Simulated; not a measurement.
Start from this file.

```xyz
9
Lattice="3.4239 -0.0204 0.0238 -1.7296 3.0984 0.0761 -1.4875 -2.1937 31.6808" Properties=species:S:1:pos:R:3 pbc="T T T"
Te    0.0196    0.3606   14.0669
Te   -0.0885    2.0853    6.9367
Te   -1.4096   -0.3940   21.2086
Te    1.7351   -0.6364   10.5846
Te   -1.4886   -0.3861   24.8545
Te    0.0625    0.4900   17.6483
Mo    0.1214    0.3955    8.5261
Mo    0.1860    0.7821   23.1010
Mo    1.8030   -0.7835   15.7715
```

Question: Give a crystallographic description of this input.

Answer: Chemical formula Te2Mo. It has 9 atoms to the cell (6 Te, 3 Mo). Te bonds to three Mo in a trigonal pyramidal arrangement at 2.33 to 2.97 Å. Each Mo atom is coordinated by six Te in a distorted trigonal prismatic arrangement at 2.33 to 2.97 Å. The contacts within bonding distance build Te2Mo layers parallel to (001).

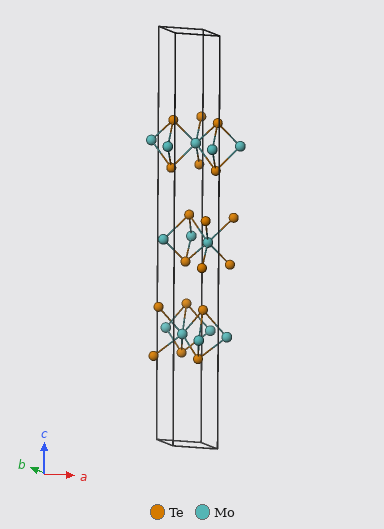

View slightly off an axis, drawn as a ball-and-stick model. The frame is the cell (the run's own, in a reduced setting); atoms at its boundary are shown with their periodic copies. Bonded neighbours in the next cells are drawn too. Colours: tellurium orange, molybdenum teal.

The initial geometry was a structure listed in the Materials Project. The cell was then strained or its atoms displaced on purpose. It went into a calculation with the program.

At this level of theory the run's own cell isn't at rest (forces up to 7.3 eV/Å), so its distances can differ from those at equilibrium, the more so the softer the solid.

The LDA single point behind this (9 atoms in its input) took 2.4 min (wall time) on 2 threads of Arm Neoverse V1, with a peak memory of 1.5 GiB. Launch command: `dft run input.yaml --threads 2 --pin off --max-ram 5120MiB --backend cpu --events-out ev --progress --plain --runs-dir out`. The host was shared, so the time is rough. The program was a development build.
